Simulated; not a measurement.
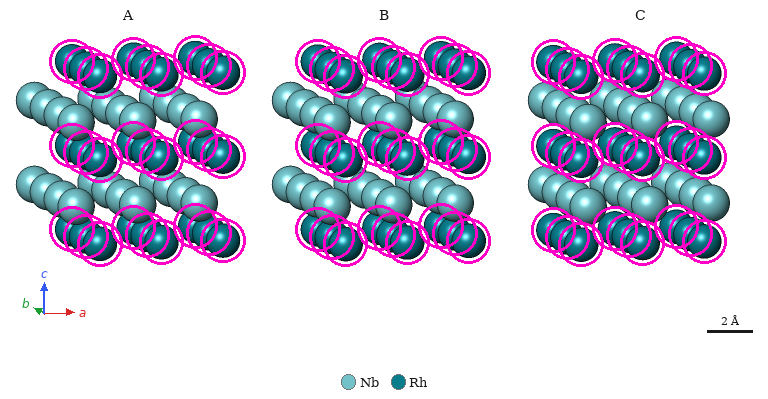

3 geometries from a converged minimum-energy path of a 2-atom cell of NbRh (set up in P4/mmm), shuffled. A spheres-only model of the atoms within 5.6 Å of the middle of the path, seen slightly off an axis. The moving atom is ringed, with any periodic copies.

All numbers below come from DFT, r2SCAN, all-electron LAPW, scalar-relativistic. Run with plane-wave cutoff 361 eV; k-point mesh 8 × 8 × 6; Fermi-Dirac smearing 0.05 eV; 5 movable images; climbing image.

**Which of them lies highest in energy?**

C. In order along the path, whose images run from 0 to 6: C (image 3, +2.41 eV), B (image 5, +0.51 eV), A (image 6, 0.00 eV). The Rh atom travels furthest, 2.84 Å from end to end, along +a, on a straight line. At the highest image its nearest neighbour (Nb) is 2.38 Å away, against 2.77 Å at the start.

Cost: 23 min on 4 threads of Intel(R) Xeon(R) 6975P-C (Granite Rapids), on a shared host, peak memory 2.1 GiB.
